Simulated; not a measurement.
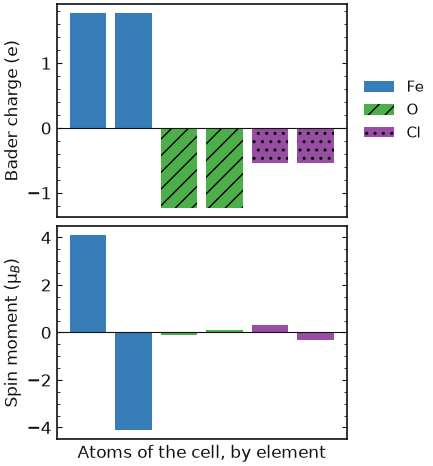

Bader charges of the atoms (positive: electrons lost), with their spin moments below.

The material is FeClO, space group Pmmn, 6 atoms in the cell.

Method: DFT with r2SCAN, PAW plane waves, spin-polarised, 6×3×6 k mesh, 500 eV cutoff.

Question: What are the charges by element?

Answer: The Bader charges are Fe +1.77 e, Cl −0.54 e and O −1.23 e. Summed over the cell, Fe gives up most (3.5 e) and O takes most (2.5 e).

Question: Which atoms carry the moments, and how are they ordered?

Answer: The largest moments sit on Fe, up to 4.1 μB, 1 up and 1 down; the cell's net moment is 0.0 μB.

This magnetic state lies 8 meV an atom above the lowest one found. The cell is at 10 GPa in this functional.

Timing: the run behind this (6 atoms in its input) needed 2.4 min of wall time on one thread (processor not recorded). The program was a development build.
